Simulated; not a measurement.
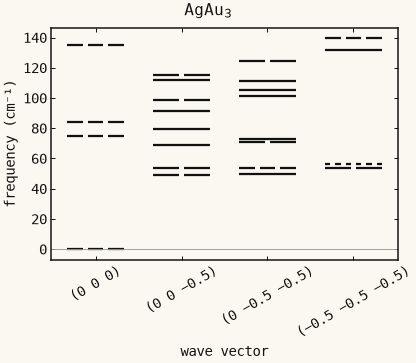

The plot gives the computed phonon frequencies at several wave vectors (in fractions of the reciprocal vectors of the given cell) for AgAu₃, space group Pm-3m (No. 221). Imaginary frequencies are drawn as negative.

The given structure:
```yaml
crystal:
  lattice:
    - [4.17944, 0.00000, 0.00000]
    - [0.00000, 4.17944, 0.00000]
    - [0.00000, 0.00000, 4.17944]
  atoms:
    - { symbol: Ag, position: [0.50000, 0.50000, 0.50000] }
    - { symbol: Au, position: [0.50000, 0.00000, 0.00000] }
    - { symbol: Au, position: [0.00000, 0.50000, 0.00000] }
    - { symbol: Au, position: [0.00000, 0.00000, 0.50000] }
```

How it was computed, with an electronic-structure code: harmonic phonon frequencies at the irreducible points of a q mesh with atoms at rest in the given cell, q in fractions of the reciprocal cell vectors, no long-range term at q = 0, imaginary frequencies are negative, the first points where there are many; plane waves with PAW datasets. Level: PBE, no spin polarisation.

| setting | value |
| --- | --- |
| wave cutoff | 420 eV |
| k mesh | 10×10×10 |
| occupations | Fermi–Dirac |
| smearing width | 0.15 eV |
| volume relative to the relaxed cell | 1.02 |
| phonon method | linear response |
| q mesh | 2×2×2 |

**Is the structure dynamically stable by these modes?**

No frequency is imaginary, so the structure is stable to these displacements at the wave vectors computed.

**What is the highest frequency?**

The highest mode among the wave vectors computed lies at 139.6 cm⁻¹, at (−0.5 −0.5 −0.5).

Limits of the calculation: metal sensitive to the k mesh.

Run time: the PBE phonon run behind this took 12 min of wall time on 2 threads of Arm Neoverse V1, with a peak memory of 1.8 GiB. Launch command: `dft run input.yaml --threads 2 --pin off --max-ram 6144MiB --backend cpu --events-out ev --progress --plain --runs-dir out`. The host was shared, so the time is rough. The program was a development build.
